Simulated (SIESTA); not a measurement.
## A series of single points on ZnS

System: ZnS (12 atoms in the cell).
Method: Kohn-Sham DFT of a periodic cell, PBE, PseudoDojo 0.4 standard, converted to PSML, no spin polarisation (SIESTA 5.4.2).

The 7 runs differ only in the geometry, by an even scaling of the cell at fixed fractional positions. The structure derives from an entry of the Crystallography Open Database.

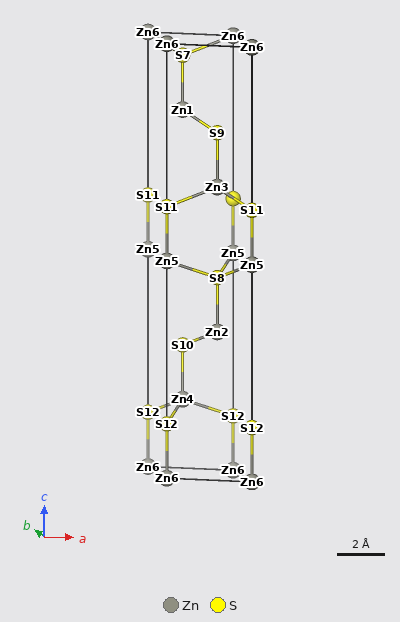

Figure 1. The structure of run 4 (ball-and-stick view of the cell of the calculation, seen slightly off an axis; atoms are numbered from 1 in the order of the input). An atom can appear more than once, as a periodic image.

**Input of run 4**
```
SystemName                      ZnS
SystemLabel                     ZnS
NumberOfSpecies                 2
NumberOfAtoms                   12
%block ChemicalSpeciesLabel
  1  30 Zn
  2  16 S
%endblock ChemicalSpeciesLabel

LatticeConstant                 1.0 Ang
%block LatticeVectors
     3.8120000000     0.0000000000     0.0000000000
    -1.9060000000     3.3012888392     0.0000000000
     0.0000000000     0.0000000000    18.6899900000
%endblock LatticeVectors
AtomicCoordinatesFormat         Fractional
%block AtomicCoordinatesAndAtomicSpecies
     0.3333333333     0.6666666667     0.8333300000  1  Zn
     0.6666666667     0.3333333333     0.3333300000  1  Zn
     0.6666666667     0.3333333333     0.6666700000  1  Zn
     0.3333333333     0.6666666667     0.1666700000  1  Zn
     0.0000000000     0.0000000000     0.5000000000  1  Zn
     0.0000000000     0.0000000000     0.0000000000  1  Zn
     0.3333333333     0.6666666667     0.9583300000  2  S
     0.6666666667     0.3333333333     0.4583300000  2  S
     0.6666666667     0.3333333333     0.7916700000  2  S
     0.3333333333     0.6666666667     0.2916700000  2  S
     0.0000000000     0.0000000000     0.6250000000  2  S
     0.0000000000     0.0000000000     0.1250000000  2  S
%endblock AtomicCoordinatesAndAtomicSpecies

%block kgrid.MonkhorstPack
    8   0   0  0.0
    0   8   0  0.0
    0   0   2  0.0
%endblock kgrid.MonkhorstPack
XC.Functional                   GGA
XC.Authors                      PBE
PAO.BasisSize                   DZP
PAO.EnergyShift                 0.003 Ry
Mesh.Cutoff                     800 Ry
OccupationFunction              FD
ElectronicTemperature           0.05 eV
MaxSCFIterations                120
SCF.MustConverge                false
SCF.Mixer.Method                Pulay
SCF.Mixer.Weight                0.25
SCF.Mixer.History               8
SCF.DM.Tolerance                5.0e-05
SCF.H.Tolerance                 1.0e-03 eV
WriteForces                     true
Charge.Mulliken                 end
Charge.Hirshfeld                end
Charge.Voronoi                  end
SaveRho                         true
SaveElectrostaticPotential      true
%block PAO.Basis
  Zn 5
  n=3 0 2
    2.271 0.000
  n=4 0 2
    6.330 0.000
  n=3 1 2
    2.532 0.000
  n=4 1 1
    6.330
  n=3 2 2
    4.164 0.000
%endblock PAO.Basis
```

Command:
```bash
siesta < ZnS.fdf > ZnS.out 2>&1
```

Lattice vectors (Å) and fractional positions of run 4:
```
   3.812000    0.000000    0.000000
  -1.906000    3.301289    0.000000
   0.000000    0.000000   18.689990
Zn  0.333333  0.666667  0.833330
Zn  0.666667  0.333333  0.333330
Zn  0.666667  0.333333  0.666670
Zn  0.333333  0.666667  0.166670
Zn  0.000000  0.000000  0.500000
Zn  0.000000  0.000000  0.000000
S   0.333333  0.666667  0.958330
S   0.666667  0.333333  0.458330
S   0.666667  0.333333  0.791670
S   0.333333  0.666667  0.291670
S   0.000000  0.000000  0.625000
S   0.000000  0.000000  0.125000
```

Run 2 has the same physical settings and fractional positions; its lattice vectors (Å) are:
```
   3.760480    0.000000    0.000000
  -1.880240    3.256671    0.000000
   0.000000    0.000000   18.437392
```

**Results, with one run withheld**

```tsv
run	volume per atom (Å³)	free energy per atom, from the lowest run given (meV)	pressure (GPa)	gap on the mesh (eV)
1	18.424	47.84	8.61	2.92
2	18.816	?	?	?
3	19.208	15.51	4.41	2.67
4	19.600	6.71	2.91	2.56
5	19.992	1.39	1.36	2.44
6	20.384	0.00	−0.07	2.33
7	20.776	1.83	−1.40	2.23
```

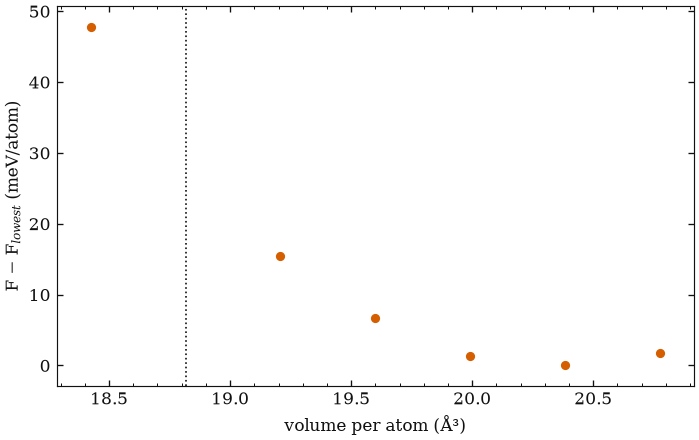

Figure 2. Free energy per atom of the runs given; the dotted line marks run 2.

Estimate the energy of run 2 from the others.

A cubic polynomial in V^(−2/3) (the Birch–Murnaghan form), fitted to the 6 runs given, misses them by at most 0.18 meV per atom. With x = V^(−2/3) − 0.13707 Å⁻², it reads F = 4.7913 + 3261.4 x + 5.6146e+05 x² + 1.4864e+06 x³ (meV per atom). At run 2 it gives 29.20 meV per atom, and the run itself gives 29.02. The slope of the fit gives a pressure −dF/dV of 6.55 GPa there, and the run prints 6.70 GPa. The two needn't agree exactly: the fit is approximate, and the printed stress carries an error of its own. The fit has its minimum at 20.357 Å³ per atom, where V d²F/dV² gives 69 GPa. Cell shape and fractional positions are held, so this is the stiffness under even scaling; the relaxed bulk modulus wasn't computed. The gap on the mesh goes, without turning, from 2.92 eV in run 1 to 2.23 eV in run 7; run 2 has 2.79 eV. These are gaps of this functional on this mesh, which can miss the band edges; they aren't the measured gap.

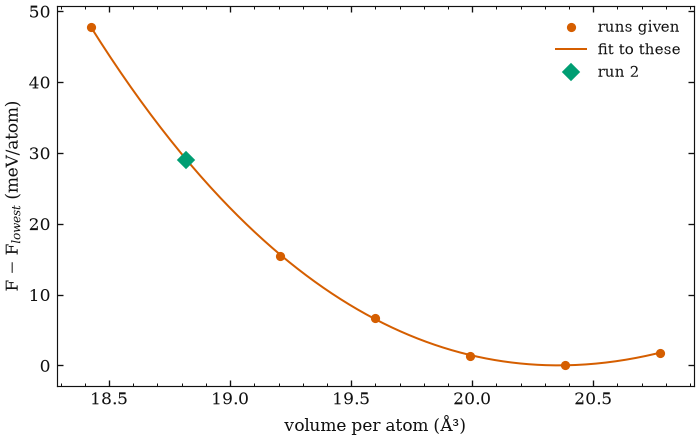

Figure 3. The fit and the withheld run.

**Some lines of the output (run 2)**
```
[...]
outcell: Cell volume (Ang**3)        :    225.7962
stepf: Fermi-Dirac step function
siesta: Etot    =    -35862.509161
siesta: FreeEng =    -35862.509163
        iscf     Eharris(eV)        E_KS(eV)     FreeEng(eV)     dDmax    Ef(eV) dHmax(eV)
siesta: E_KS(eV) =           -35934.9527
siesta: E_KS - E_eggbox =    -35934.9527
siesta: Etot    =    -35934.952671
siesta: FreeEng =    -35934.952671
siesta:         Fermi =      -2.800302
siesta: Cell volume =        225.796246 Ang**3
    Orbital volume contribution        =           6.708267 eV
```

Notes: Points of doubt noted for this run: mulliken charges mean little with such far-reaching orbitals; valence orbitals made in semicore potential. With a small basis of atomic orbitals these values can differ much from converged plane-wave results.

Run times: 7 timed runs behind this (PBE single point; inputs of 12 atoms) took 1.7 to 2.1 min of wall time each (median 2 min), on one thread of Arm Neoverse V2. Launch command of the longest: `siesta ZnS.fdf > ZnS.out 2>&1`. The hosts were shared, so the times are rough.
